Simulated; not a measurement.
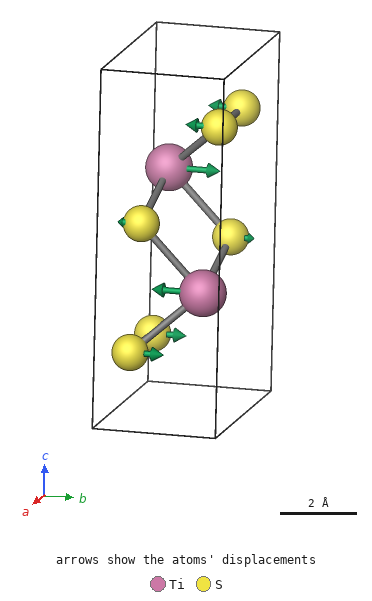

Normal modes of a crystal of TiS3, space group P2₁/m (No. 11), at the zone centre. The optical levels lie at 71, 73, 82 (×2), 107, 113, 155, 190, 197, 201, 253, 254, 269, 285, 290, 293, 317, 351, 384, 543, 546 cm⁻¹. One mode is drawn. The green arrows give the relative displacements of the atoms. The picture is a ball-and-stick view of the cell of the calculation, seen slightly off an axis.

The calculation used an electronic-structure code, DFT PBE, scalar-relativistic, plane waves, PAW. Set-up: plane-wave cutoff 420 eV; k-point mesh 8 × 10 × 4; occupations gaussian; smearing width 0.01 eV; no spin polarisation.

Frequencies are those without the non-analytic (LO–TO) term.

### Which of these frequencies is the drawn mode's?

The level at 254 cm⁻¹. This is the B_g mode, optical level 11 of 20, counted from below (close levels taken together), Raman-active by symmetry. All motion is along b; atoms of one kind move against one another, with no net shift of any sublattice; the kinetic energy is shared as Ti 65 %, S 35 %.

Limits of the set-up: without a dispersion correction the spacing of layers or molecules that only dispersion holds together is unreliable.

Timing: the PBE phonon run behind this took 20 min of wall time on one thread of Intel Xeon Platinum 8488C (Sapphire Rapids), with a peak memory of 1.8 GiB. Launch command: `dft run input.yaml --threads 1 --pin off --max-ram 2560MiB --backend cpu --events-out ev --progress --plain --runs-dir out`. The host was shared, so the time is rough. The program was a development build.
